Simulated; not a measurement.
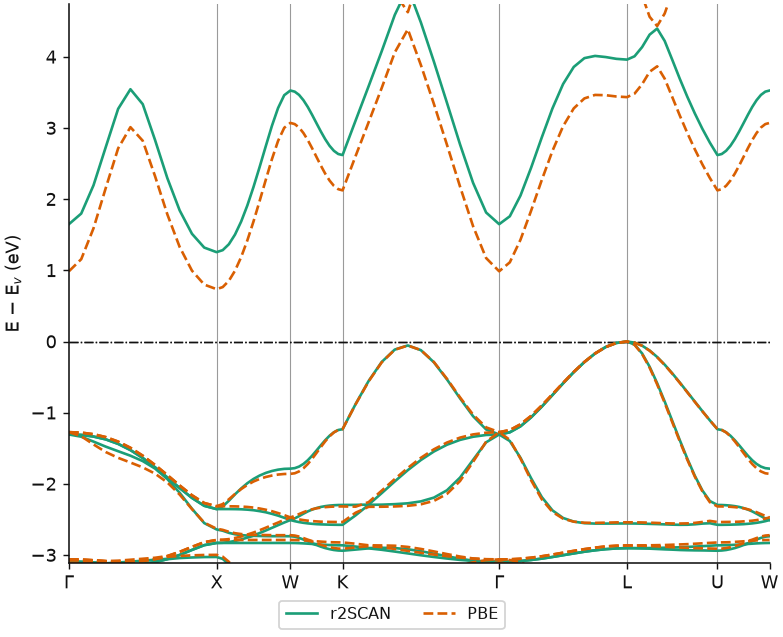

Band structures of rocksalt AgI, space group Fm-3m, 2 atoms in the primitive cell (cubic a = 6.169 Å), by two methods on the same cell. Each is counted from its own valence-band top.

### What changes from one method to the other?

r2SCAN gives a gap of 1.26 eV along the path and PBE gives a gap of 0.74 eV along the path. Over the top 3 filled bands the two differ by 0.03 eV on average.

Settings. r2SCAN: all-electron LAPW, no spin polarisation, no spin-orbit coupling, 8×8×8 k mesh, Fermi-Dirac smearing of 0.05 eV. PBE: all-electron LAPW, no spin polarisation, no spin-orbit coupling, 6×6×6 k mesh, Fermi-Dirac smearing of 0.05 eV.

Spin-orbit coupling is left out, which matters for I. LDA, GGA and most meta-GGA functionals understate gaps. The usual form of AgI is wurtzite or zincblende.

Wall-clock times with 2 atoms in the input: PBE band structure, 12 s; r2SCAN band structure, 22 s. They ran on one thread of Arm Neoverse V1. The times give a sense of scale, and aren't a controlled comparison. The hosts were shared with other jobs. The program was a development build.
